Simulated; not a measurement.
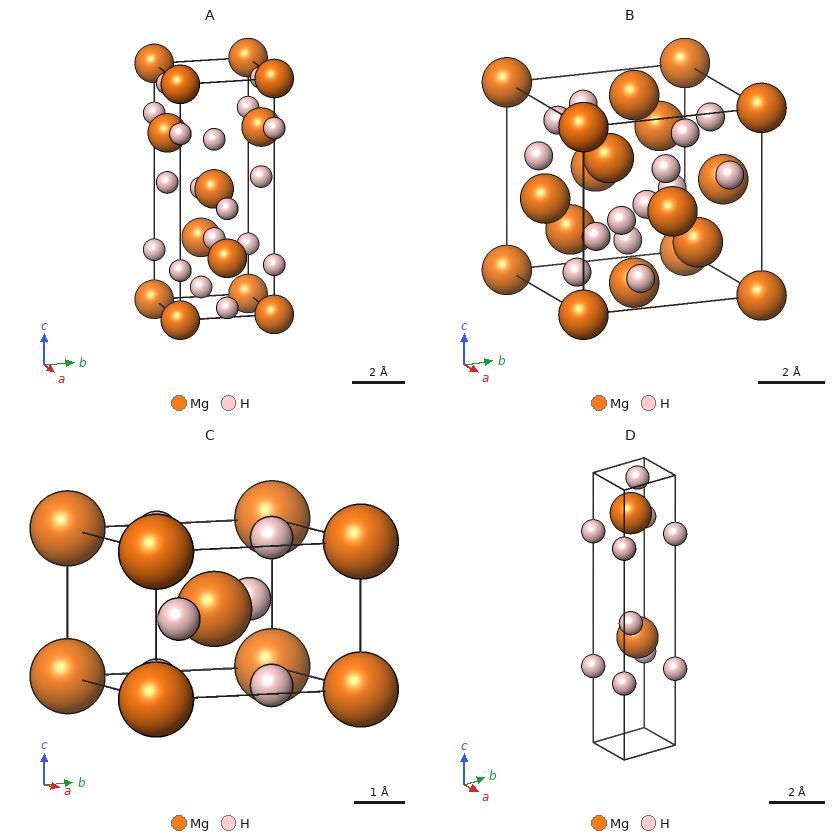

Four structures of MgH$_{2}$, each relaxed to rest (conventional cells in solid outline, small ones repeated, each panel with its own scale). Method: DFT PBE, scalar-relativistic, plane waves, PAW, without spin polarisation.

### Give the type and space group of each panel.

A: 12 atoms a cell on a body-centred tetragonal lattice, I4_1/amd; B: cubic Laves phase (C15, MgCu₂ type), Fd-3m; C: 6 atoms a cell on a primitive tetragonal lattice, P4_2/mnm; D: 6 atoms a cell on a primitive hexagonal lattice, P6_3mc.

### Which of these is lowest in energy, and how far above it do the others lie?

C, then A (+30 meV/atom), D (+58 meV/atom) and B (+899 meV/atom), energies at zero smearing.

### Collect the results in a table.

| panel | structure | E − E(lowest) (meV/atom) | volume (Å³/atom) | gap (eV) |
| --- | --- | --- | --- | --- |
| C | P4_2/mnm | 0 | 10.2 | 3.81 |
| A | I4_1/amd | 30 | 11.4 | 3.52 |
| D | P6_3mc | 58 | 13.3 | 4.44 |
| B | Fd-3m | 899 | 8.7 | metal |

Some of these may be structure types tried for this composition rather than known phases, and the most stable form need not be among them. Gaps are taken on the k-mesh, the band path or extra points of each run.

Time and hardware: 4 timed runs behind this (PBE cell relaxation; inputs of 6 atoms) took 5 to 17 s of wall time each, on one thread of various Arm Neoverse and Intel Xeon processors. Launch command of the longest: `dft run input.yaml --threads 1 --pin off --max-ram 2560MiB --backend cpu --events-out ev --progress --plain --runs-dir out`. The hosts were shared, so the times are rough. The program was a development build.
